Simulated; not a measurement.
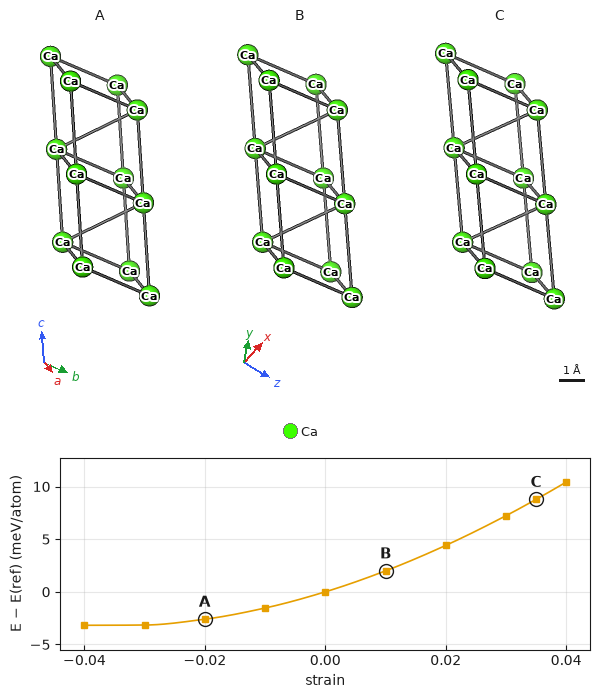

A crystal of Ca (Im-3m): the cell is strained along z alone, with the atoms kept at their fractional coordinates. x, y and z are the Cartesian axes of the input. The lettered frames are marked on the plot. The picture is a ball-and-stick view of the cell of the calculation, repeated 1 × 1 × 2 with one cell outlined, seen slightly off an axis.

The calculation used an electronic-structure code, DFT r2SCAN, scalar-relativistic, plane waves, PAW. Settings: plane-wave cutoff 500 eV; k-point mesh 16 × 16 × 16; occupations gaussian; smearing width 0.15 eV; no spin polarisation. Energies (free energies at the smearing named) are counted from the cell as listed in its source, which wasn't relaxed.

Read off the main features of the energy profile.

Answer. The lowest computed point lies at the strain −0.04 (−3.2 meV/atom). At the ends of the scan the energy is −3.2 meV/atom (−0.04) and 10.4 meV/atom (0.04). The unrelaxed reference is under a pressure of −0.6 GPa, which tilts the curve. The distortion takes the space group from Im-3m to I4/mmm. At the strain −0.04 the cell of the drawing goes a 3.880 → 3.829 Å, b 3.880 → 3.829 Å, c 3.880 → 3.829 Å, α 109.5° → 108.4°, β 109.5° → 108.4°, γ 109.5° → 111.7°.

The computed points:

| strain | E − E(ref) (meV/atom) |
| --- | --- |
| −0.040 | −3.2 |
| −0.030 | −3.2 |
| −0.020 | −2.6 |
| −0.010 | −1.5 |
| 0.000 | 0.0 |
| 0.010 | 2.0 |
| 0.020 | 4.4 |
| 0.030 | 7.2 |
| 0.035 | 8.8 |
| 0.040 | 10.4 |

Cost: 10 of the runs behind this (r2SCAN single point) took 10 to 24 s of wall time each (median 18 s), on one thread of Arm Neoverse V1. Launch command: `dft run input.yaml --threads 1 --pin off --max-ram 2560MiB --backend cpu --events-out ev --progress --plain --runs-dir out`. The hosts were shared, so the times are rough. The program was a development build.
